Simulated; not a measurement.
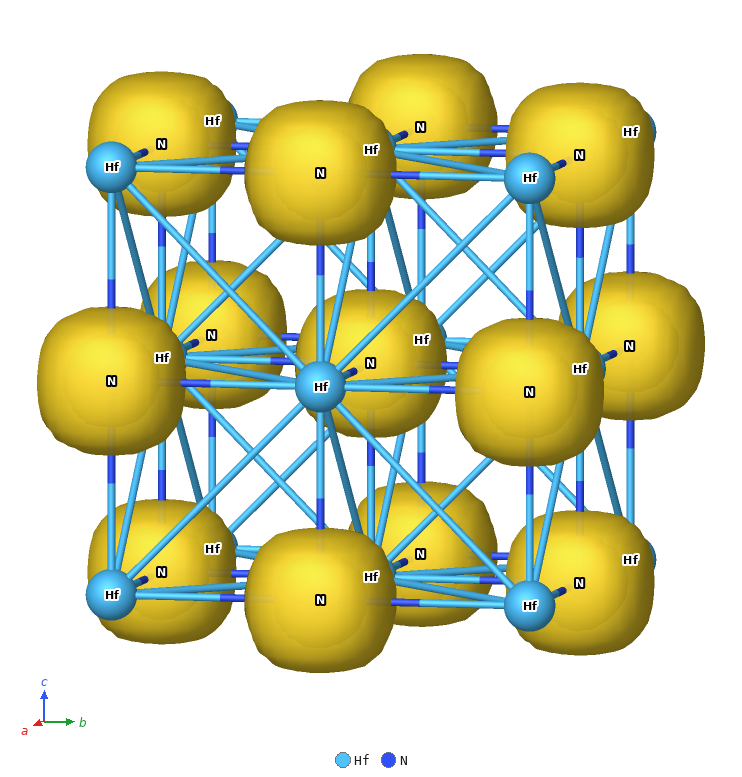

Figure 1: HfN. Isosurface of the ELF at 0.75 (yellow), seen slightly off an axis. Only the valence region is drawn (cores and ρ < 0.01 e/Å³ removed). Sticks mark near contacts.

Space group Fm-3m; a cell that goes back to a database of computed crystals (as listed there, or changed since), not necessarily the ambient phase; computed without spin polarisation.

Theory: DFT PBE, scalar-relativistic, plane waves, PAW.

Core electrons are frozen (PAW), and the valence fields are smoothed inside the atomic spheres.

**Identify the bonds, lone pairs and shells in this picture.**

The ELF exceeds this value in four regions wrapped around N (the valence shell of each), counted in one cell of 8 atoms. Regions shared between cells count once.

Values along some short contacts:
Hf–N (2.27 Å): the ELF peaks at about 0.80 in the valence shell of N, 0.7 Å from its nucleus, and is about 0.15 at the midpoint (no localised pair shows between them). Hf–Hf (3.22 Å): the ELF is about 0.15 at the midpoint (no localised pair shows between them).

**Metal or insulator at this level of theory?**

It is metallic or semimetallic at this level of theory: no gap opens.

Cost: a run of the PBE cell relaxation behind this (2 atoms in its input) took 34 s on one thread of Arm Neoverse V1, with a peak memory of 0.37 GiB. Launch command: `dft run input.yaml --threads 1 --pin off --max-ram 2560MiB --backend cpu --events-out ev --progress --plain --runs-dir out`. The host was shared, and the program was a development build.
